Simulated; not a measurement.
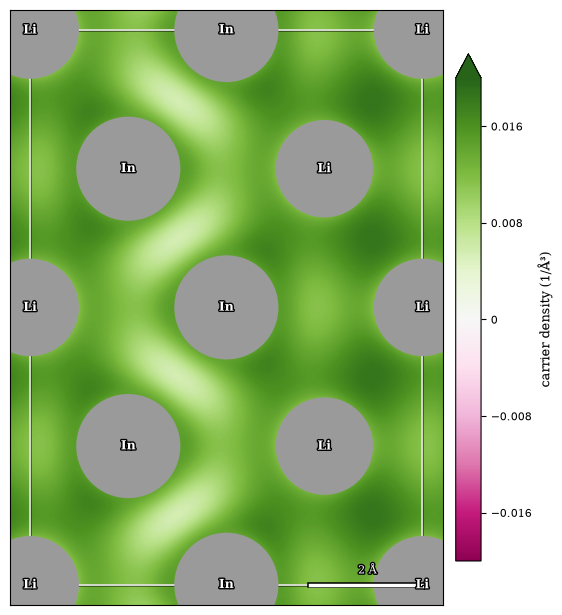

Figure. LiIn. Where the extra electron sits when 0.5 electron is added to the 4-atom cell of the calculation (uniform compensating background, atoms fixed); the change of density for each carrier, counted positive where the carrier is: a map on the (110) plane of the conventional cell, with grey discs over the atomic cores. Cores are masked to 0.8 Å (Li) and 0.9 Å (In).

Space group Fd-3m.

All numbers below come from DFT PBE, scalar-relativistic, plane waves, PAW.

Core electrons are frozen (PAW), so the fields are smoothed inside the atomic spheres.

Question: Where does the doped charge go?

Answer: The added electron is spread through the whole cell, and no element is preferred much beyond its share of the volume; the electrons' screening of the uniform background evens it out.
Over the whole cell, outside the cores, it is densest 1.4 Å from a lithium nucleus.
The counter-flow of charge adds up to under 0.1 e for each carrier.
These are shares of the net change, screening included; the states that take the carrier can be more concentrated.
This is very heavy doping, far beyond the dilute limit.

Run times: 53 s (electron) and 54 s (base cell), on 1 thread of Arm Neoverse N1 (shared host).
